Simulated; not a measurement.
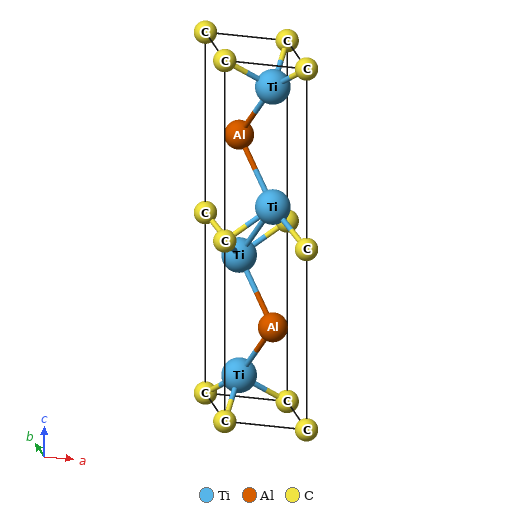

System: Ti₂AlC, space group P6_3/mmc (No. 194). The picture shows the cell.

Structure:
```yaml
crystal:
  lattice:
    - [3.05474, 0.00000, 0.00000]
    - [-1.52737, 2.64548, 0.00000]
    - [0.00000, 0.00000, 13.71823]
  atoms:
    - { symbol: Ti, position: [0.33333, 0.66667, 0.08346] }
    - { symbol: Ti, position: [0.66667, 0.33333, 0.58346] }
    - { symbol: Ti, position: [0.66667, 0.33333, 0.91654] }
    - { symbol: Ti, position: [0.33333, 0.66667, 0.41654] }
    - { symbol: Al, position: [0.33333, 0.66667, 0.75000] }
    - { symbol: Al, position: [0.66667, 0.33333, 0.25000] }
    - { symbol: C, position: [0.00000, 0.00000, 0.00000] }
    - { symbol: C, position: [0.00000, 0.00000, 0.50000] }
```

How it was computed, with an electronic-structure code: all atoms of one element of a crystal moved along a line, all else fixed, by plane-wave density functional theory with PAW datasets, free energies less that of the undisturbed cell, pressure positive in compression; scalar-relativistic. Level: r2SCAN, no spin polarisation.

| setting | value |
| --- | --- |
| wave cutoff | 500 eV |
| k mesh | 12×12×4 |
| occupations | Gaussian |
| smearing width | 0.15 eV |
| k shift | (0, 0, 0) (mesh steps) |
| start | relaxed |
| moved element | Al |
| direction | (0.7071, 0.7071, 0) (Cartesian unit vector) |

Predict the energy change, force along the direction (sum over moved atoms) and pressure against displacement. The displacement takes the values −0.20, −0.10, 0.00, 0.15 Å.

The energy rises on both sides of the starting structure, which is therefore the lowest of these points. The energy change is 0.1028 eV/cell at displacement −0.20 Å and 0.0580 eV/cell at 0.15 Å; the lowest computed point is at displacement 0.00 Å (0.0000 eV/cell). The force along the direction (sum over moved atoms) falls from 1.02 eV/Å at displacement −0.20 Å to −0.77 eV/Å at 0.15 Å, and changes sign near 0.00 Å. The pressure goes from 0.295 GPa at displacement −0.20 Å to 0.183 GPa at 0.15 Å, not monotonically, with a low of 0.038 GPa at 0.00 Å.

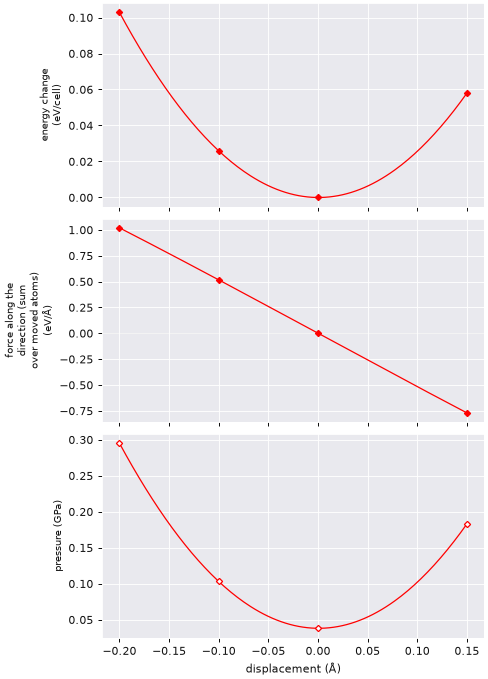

Timing: 4 of the runs behind this (r2SCAN single point; inputs of 8 atoms) needed 18 to 82 s of wall time each, on 2 threads of AMD EPYC 7R43 (Zen 3) or Arm Neoverse V2. Launch command: `dft run input.yaml --threads 2 --pin off --max-ram 5120MiB --backend cpu --events-out ev --progress --plain --runs-dir out`. The hosts were shared, so the times are rough. The program was a development build.
